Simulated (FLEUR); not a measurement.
**Energy of Ti along an even scaling of the cell**

System: Ti (1 atom in the cell).
Method: Kohn-Sham DFT of a periodic cell, SCAN, all-electron, no spin polarisation (FLEUR MaX-R8.1 (later development tree)).

The 5 runs differ only in the geometry, by an even scaling of the cell at fixed fractional positions. The structure derives from an entry of the Crystallography Open Database.

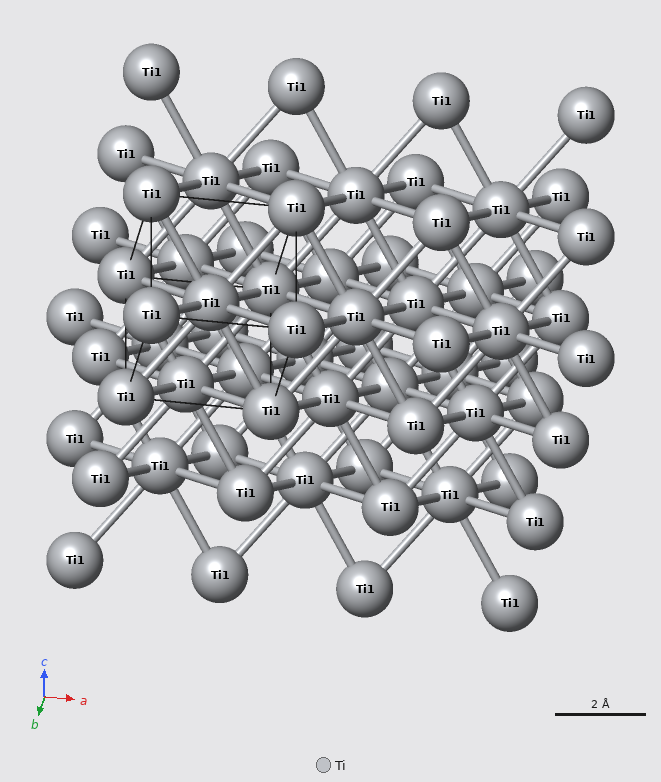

Figure 1. The structure of run 3 (ball-and-stick view of the cell 2 times as large as that of the calculation, set on its symmetry axes, repeated 3 × 3 × 2, seen at an oblique angle; atoms are numbered from 1 in the order of the input).

## Input of run 3
```
<?xml version="1.0" encoding="UTF-8" standalone="no"?>
<fleurInput fleurInputVersion="0.39">
   <comment>
      Ti                                                                                                  
   </comment>
   <calculationSetup>
      <cutoffs Kmax="4.1" Gmax="12.7" GmaxXC="12.7" numbands="0"/>
      <scfLoop itmax="60" minDistance="0.00001" maxIterBroyd="15" imix="Anderson" alpha="0.05" precondParam="0.0" spinf="2.0" sdNocoIR="T"/>
      <coreElectrons ctail="F" frcor="F" kcrel="0" coretail_lmax="0"/>
      <xcFunctional name="LibXC" relativisticCorrections="F">
         <LibXCName exchange="mgga_x_scan" correlation="mgga_c_scan"/>
         <AuxGGA exchange="117" correlation="130"/>
      </xcFunctional>
      <magnetism jspins="1"/>
      <soc l_soc="F" theta="0.0" phi="0.0" spav="F"/>
      <expertModes spex="0" secvar="F"/>
      <geometryOptimization l_f="F" forcealpha="1.0" forcemix="BFGS" epsdisp="0.00001" epsforce="0.00001"/>
      <ldaU l_linMix="F" mixParam="0.05" spinf="1.0"/>
   </calculationSetup>
   <cell>
      <bzIntegration valenceElectrons="12.0" mode="hist" fermiSmearingEnergy="0.00183747">
         <kPointListSelection listName="default-1"/>
         <!-- k-points included here -->
         <xi:include xmlns:xi="http://www.w3.org/2001/XInclude" href="kpts.xml"> </xi:include>
      </bzIntegration>
      <!-- symmetry operations included here -->
      <xi:include xmlns:xi="http://www.w3.org/2001/XInclude" href="sym.xml"> </xi:include>
      <bulkLattice scale="1.0000000000">
         <bravaisMatrix>
            <row-1>   -3.1010405704685997     3.1010405704685997     3.1010405704685997</row-1>
            <row-2>    3.1010405704685997    -3.1010405704685997     3.1010405704685997</row-2>
            <row-3>    3.1010405704685997     3.1010405704685997    -3.1010405704685997</row-3>
         </bravaisMatrix>
      </bulkLattice>
   </cell>
   <atomSpecies>
      <species name="Titanium (Ti)" element="Ti" atomicNumber="22">
         <mtSphere radius="2.44" gridPoints="823" logIncrement="0.015"/>
         <atomicCutoffs lmax="10" lnonsphr="8"/>
         <electronConfig flipSpins="F">
            <coreConfig>(1s1/2) (2s1/2) (2p1/2) (2p3/2)</coreConfig>
            <valenceConfig>(3s1/2) (3p1/2) (3p3/2) (4s1/2) (3d3/2) (3d5/2)</valenceConfig>
            <stateOccupation state="(3d3/2)" spinUp="0.400000" spinDown="0.400000"/>
            <stateOccupation state="(3d5/2)" spinUp="0.600000" spinDown="0.600000"/>
         </electronConfig>
         <energyParameters s="4" p="4" d="3" f="4"/>
         <lo type="SCLO" l="0" n="3" eDeriv="0"/>
         <lo type="SCLO" l="1" n="3" eDeriv="0"/>
         <lo type="SCLO" l="1" n="3" eDeriv="1"/>
         <lo type="SCLO" l="2" n="3" eDeriv="2"/>
         <lo type="SCLO" l="3" n="4" eDeriv="2"/>
      </species>
   </atomSpecies>
   <atomGroups>
      <atomGroup species="Titanium (Ti)">
         <relPos label="                   1">.0000000000 .0000000000 .0000000000</relPos>
         <force calculate="T" relaxXYZ="TTT"/>
      </atomGroup>
   </atomGroups>
   <output dos="F" band="F" slice="F">
      <checks vchk="F" cdinf="F"/>
      <bandDOS minEnergy="-.5*Htr" maxEnergy="0.5*Htr" sigma="0.015" storeEVData="T"/>
      <vacuumDOS vacdos="F" integ="F" star="F" nstars="0" locx1="0.0" locy1="0.0" locx2="0.0" locy2="0.0" nstm="0" tworkf="0.0"/>
      <unfoldingBand unfoldBand="F" supercellX="1" supercellY="1" supercellZ="1"/>
      <plotting iplot="0" polar="F">
         <plot TwoD="T" vec1="  1.0  0.0  0.0" vec2="  0.0  1.0  0.0" vec3="  0.0  0.0  1.0" zero="  0.0  0.0  0.0" file="plot"/>
      </plotting>
      <chargeDensitySlicing numkpt="0" minEigenval="0.0" maxEigenval="0.0" nnne="0" pallst="F"/>
      <specialOutput eonly="F"/>
      <moessbauerParams electricFieldGradient="T" isomerShift="T" coreHyperfine="T" valenceHyperfine="T"/>
      <magneticCircularDichroism mcd="F" energyLo="-10.0" energyUp="0.0"/>
   </output>
  <!-- We include the file relax.xml here to enable relaxations (see documentation) -->
  <xi:include xmlns:xi="http://www.w3.org/2001/XInclude" href="relax.xml"> <xi:fallback/> </xi:include>
</fleurInput>
```

Command:
```bash
inpgen -f crystal.txt -profile fastHighL; fleur_MPI
```

Run 4 has the same physical settings and fractional positions; its lattice vectors (Å) are:
```
  -1.662595    1.662595    1.662595
   1.662595   -1.662595    1.662595
   1.662595    1.662595   -1.662595
```

## Results, with one run withheld

| run | volume per atom (Å³) | free energy per atom, from the lowest run given (meV) |
| --- | --- | --- |
| 1 | 16.616 | 2.95 |
| 2 | 16.969 | 0.00 |
| 3 | 17.676 | 8.86 |
| 4 | 18.383 | ? |
| 5 | 18.737 | 53.17 |

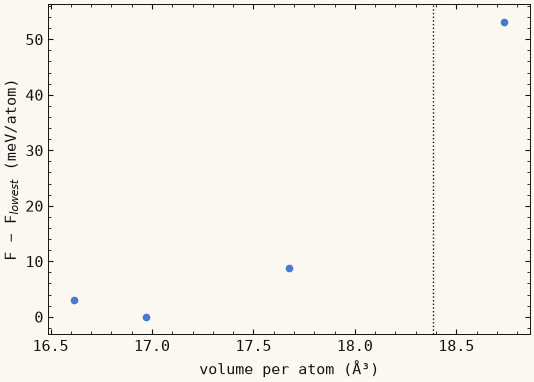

Figure 2. Free energy per atom of the runs given; the dotted line marks run 4.

Fit the runs given and predict run 4.

A quadratic polynomial in V^(−2/3) (the Birch–Murnaghan form), fitted to the 4 runs given, misses them by at most 0.07 meV per atom. With x = V^(−2/3) − 0.14853 Å⁻², it reads F = 4.3682 − 3229.2 x + 5.8597e+05 x² (meV per atom). At run 4 it gives 34.82 meV per atom, and the run itself gives 34.75. The fit has its minimum at 16.994 Å³ per atom, where V d²F/dV² gives 112 GPa: the bulk modulus at this level, since symmetry fixes the shape and the positions.

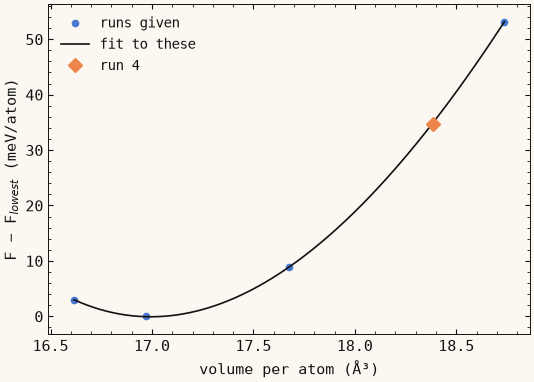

Figure 3. The fit and the withheld run.

## End of the output (run 4)
```
[...]
The functional 'Perdew, Burke & Ernzerhof' is a correlation functional, it belongs to the 'GGA' family and is defined in the reference(s):
[1] J. P. Perdew, K. Burke, and M. Ernzerhof.,  Phys. Rev. Lett. 77, 3865 (1996)
[2] J. P. Perdew, K. Burke, and M. Ernzerhof.,  Phys. Rev. Lett. 78, 1396 (1997)
 Using same functional for VXC and EXC

 Iteration:    15   Distance:       0.00002720 me/bohr^3
The functional 'Hammer, Hansen, and Norskov' is an exchange functional, it belongs to the 'GGA' family and is defined in the reference(s):
[1] B. Hammer, L. B. Hansen, and J. K. Nørskov.,  Phys. Rev. B 59, 7413 (1999)
The functional 'Perdew, Burke & Ernzerhof' is a correlation functional, it belongs to the 'GGA' family and is defined in the reference(s):
[1] J. P. Perdew, K. Burke, and M. Ernzerhof.,  Phys. Rev. Lett. 77, 3865 (1996)
[2] J. P. Perdew, K. Burke, and M. Ernzerhof.,  Phys. Rev. Lett. 78, 1396 (1997)
 Using same functional for VXC and EXC

 Iteration:    16   Distance:       0.00001716 me/bohr^3
The functional 'Hammer, Hansen, and Norskov' is an exchange functional, it belongs to the 'GGA' family and is defined in the reference(s):
[1] B. Hammer, L. B. Hansen, and J. K. Nørskov.,  Phys. Rev. B 59, 7413 (1999)
The functional 'Perdew, Burke & Ernzerhof' is a correlation functional, it belongs to the 'GGA' family and is defined in the reference(s):
[1] J. P. Perdew, K. Burke, and M. Ernzerhof.,  Phys. Rev. Lett. 77, 3865 (1996)
[2] J. P. Perdew, K. Burke, and M. Ernzerhof.,  Phys. Rev. Lett. 78, 1396 (1997)
 Using same functional for VXC and EXC

 Iteration:    17   Distance:       0.00001568 me/bohr^3
The functional 'Hammer, Hansen, and Norskov' is an exchange functional, it belongs to the 'GGA' family and is defined in the reference(s):
[1] B. Hammer, L. B. Hansen, and J. K. Nørskov.,  Phys. Rev. B 59, 7413 (1999)
The functional 'Perdew, Burke & Ernzerhof' is a correlation functional, it belongs to the 'GGA' family and is defined in the reference(s):
[1] J. P. Perdew, K. Burke, and M. Ernzerhof.,  Phys. Rev. Lett. 77, 3865 (1996)
[2] J. P. Perdew, K. Burke, and M. Ernzerhof.,  Phys. Rev. Lett. 78, 1396 (1997)
 Using same functional for VXC and EXC

 Iteration:    18   Distance:       0.00000870 me/bohr^3

 ********************************************************************
 Run finished successfully
 Stop message:
   all done
 ********************************************************************
```

Cost: 5 timed runs behind this (SCAN equation of state) took 13 to 15 s of wall time each (median 14 s), on one thread of Arm Neoverse V2. The hosts were shared with other jobs.
